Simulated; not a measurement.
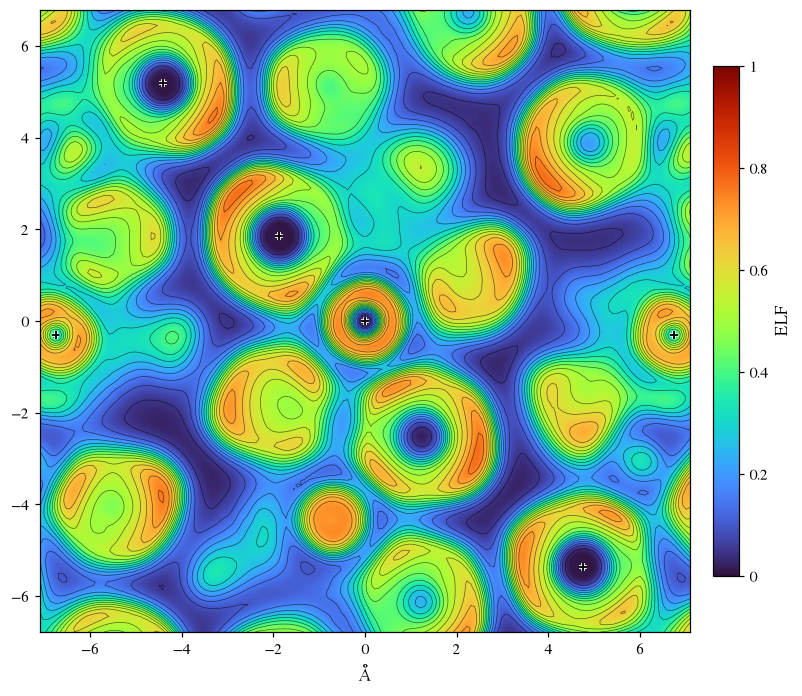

The ELF on a plane through atoms (crosses mark nuclei in the plane).

All numbers below come from an electronic-structure code, DFT LDA, scalar-relativistic, plane waves, PAW.

Candidates:
A. Bi₂TeSe₂, a = 4.18 Å, b = 4.18 Å, c = 28.59 Å, α = 90.00°, β = 90.00°, γ = 120.00°. Space group R3m; a cell that goes back to a database of computed crystals (as listed there, or changed since), not necessarily the ambient phase.
B. TaTe₄Ir, a = 3.74 Å, b = 12.35 Å, c = 12.96 Å, α = 90.00°, β = 90.00°, γ = 90.00°. Space group Pmn2₁; a cell that goes back to a database of computed crystals (as listed there, or changed since), not necessarily the ambient phase; computed without spin polarisation.
C. PbI₂, a = 4.47 Å, b = 4.47 Å, c = 6.79 Å, α = 90.00°, β = 90.00°, γ = 120.00°. Space group P-3m1.

Which system is this?

Candidate B: TaTe₄Ir on the (111) plane of the conventional cell, which holds Ta, Te and Ir. Ta–Te (2.64 Å): the ELF is about 0.50 at the midpoint.

Time and hardware: 3 timed runs behind this (inputs of 3 to 24 atoms) needed 7.5 s to 14 min of wall time each, on 4 to 8 threads of Intel Xeon Platinum 8259CL (Skylake/Cascade Lake) or Intel Xeon Platinum 8488C (Sapphire Rapids). The hosts were shared, so the times are rough. The program was a development build.
